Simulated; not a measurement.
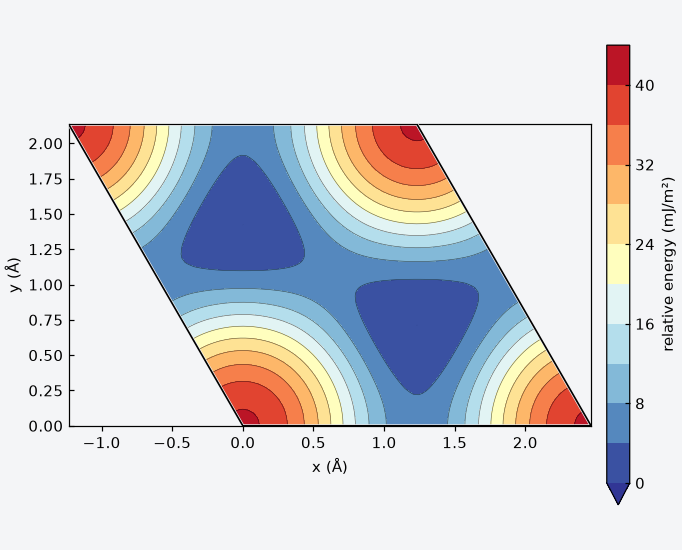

A bilayer of two C sheets (4 atoms in the cell). The upper layer of a bilayer is slid over the lower one; relaxed at each slide: the heights of all atoms; the origin of the map has C3 above C1. Places are given modulo a cell vector. The map is drawn in real space over the plane of the slide. The grid has 6 × 6 points; 7 points were computed and 29 follow by symmetry. Energies are in mJ/m², from the lowest grid point. Theory: DFT PBE+D3(BJ), scalar-relativistic, plane waves, PAW. Settings: cutoff 420 eV, k-mesh 15×15×1, gaussian smearing 0.1 eV, no spin polarisation.

The picture shows filled contours, the outline of one cell of the plane. Between grid points the surface is interpolated.

The lowest grid point is at (2/6, 4/6) of the cell vectors; the map holds 2 wells of about this depth. It is the only kind of minimum in the scanned range. The highest grid point, (0/6, 0/6) of the cell vectors, lies 40.7 mJ/m² above the lowest. On the interpolated surface the easiest way out of the lowest well to a well of about the same depth near (4/6, 2/6) of the cell vectors passes a barrier of about 5 mJ/m². Facing atoms of the upper layer at the lowest point: C above a hollow, C above C; at the highest: C above C. The relaxed distance between the facing planes is 3.39 Å at the lowest and 3.57 Å at the highest point.

The scan is repeated rigidly (the distance between the facing planes is held at 3.31 Å); all else is set up alike. At a held distance the lowest stacking need not be the one that binds best once the distance relaxes.

Q: What will the new map look like?

A: The lowest place stays at (2/6, 4/6) of the cell vectors. The span from the lowest to the highest grid point grows from 40.7 to 79.2 mJ/m². The easiest pass out of the lowest well goes from about 5 to about 7.2 mJ/m² on the interpolated surfaces. In the new map: facing atoms of the upper layer at the lowest point: C above a hollow, C above C; at the highest: C above C.

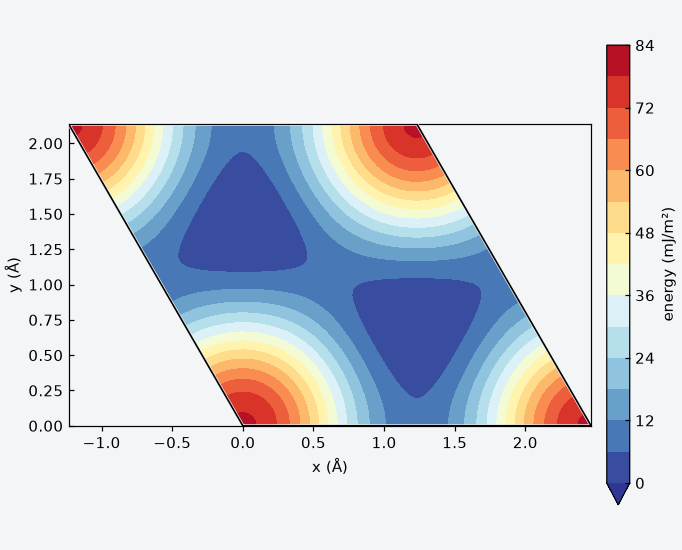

The map after the change, on a colour scale of its own. Drawn: filled contours, the outline of one cell of the plane. Between grid points the surface is interpolated.

PAW datasets: the set soft_1.

Of two timed runs behind this (inputs of 4 atoms), the shorter took 52 s of wall time and the longer 4.6 min, on one thread of Arm Neoverse V2 or Intel Xeon Platinum 8488C (Sapphire Rapids). Launch command: `dft run input.yaml --threads 1 --pin off --max-ram 3072MiB --backend cpu --events-out ev --progress --plain --runs-dir out`. The hosts were shared with other jobs. The program was a development build.
